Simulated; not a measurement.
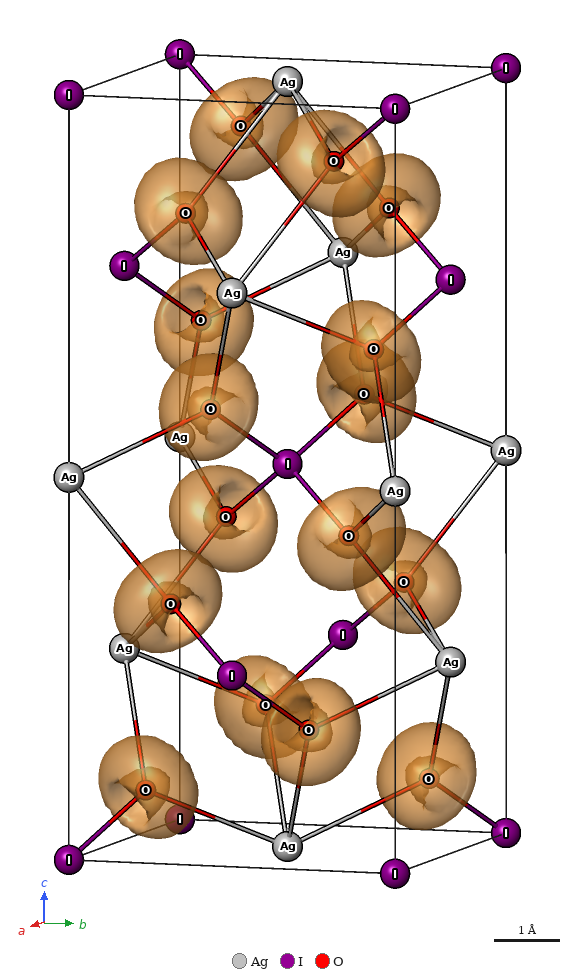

*AgIO$_{4}$. Isosurface of the ELF at 0.75 (orange), seen slightly off an axis. Core shells and regions of very low density are left out. Sticks mark near contacts.*

Space group I4₁/a.

Level of theory: DFT, PBE, plane-wave PAW, default files, scalar-relativistic.

```
Ag I O
1.0
     5.37900    0.00000    0.00000
     0.00000    5.37900    0.00000
     0.00000    0.00000   12.03700
Ag I O
4 4 16
Direct
  0.00000 0.00000 0.50000
  0.50000 0.50000 0.00000
  0.50000 0.00000 0.25000
  0.00000 0.50000 0.75000
  0.00000 0.50000 0.25000
  0.50000 0.00000 0.75000
  0.00000 0.00000 0.00000
  0.50000 0.50000 0.50000
  0.24004 0.34615 0.16877
  0.74004 0.84615 0.66877
  0.15385 0.24004 0.91877
  0.65385 0.74004 0.41877
  0.25996 0.15385 0.66877
  0.75996 0.65385 0.16877
  0.34615 0.25996 0.41877
  0.84615 0.75996 0.91877
  0.75996 0.15385 0.08123
  0.25996 0.65385 0.58123
  0.84615 0.25996 0.33123
  0.34615 0.75996 0.83123
  0.24004 0.84615 0.08123
  0.74004 0.34615 0.58123
  0.15385 0.74004 0.33123
  0.65385 0.24004 0.83123
```

> Where are the electrons localised?

The surface consists of 16 regions wrapped around O (the valence shell of each), counted in one cell of 24 atoms. Any copies at cell faces, edges or corners count once. Profiles from the grid: I–O (1.82 Å): the ELF peaks at about 0.70 in the valence shell of O, 0.6 Å from its nucleus, and is about 0.50 at the midpoint. Ag–O (2.53 Å): the ELF is about 0.05 at the midpoint (no localised pair shows between them).

Run time: the run behind this (12 atoms in its input) took 2.3 min (wall time) on one thread of Arm Neoverse V2, with a peak memory of 0.72 GiB. Command: `dft run input.yaml --threads 1 --pin off --max-ram 3072MiB --backend cpu --events-out ev --progress --plain --runs-dir out`. The host was shared with other jobs. The program was a development build.
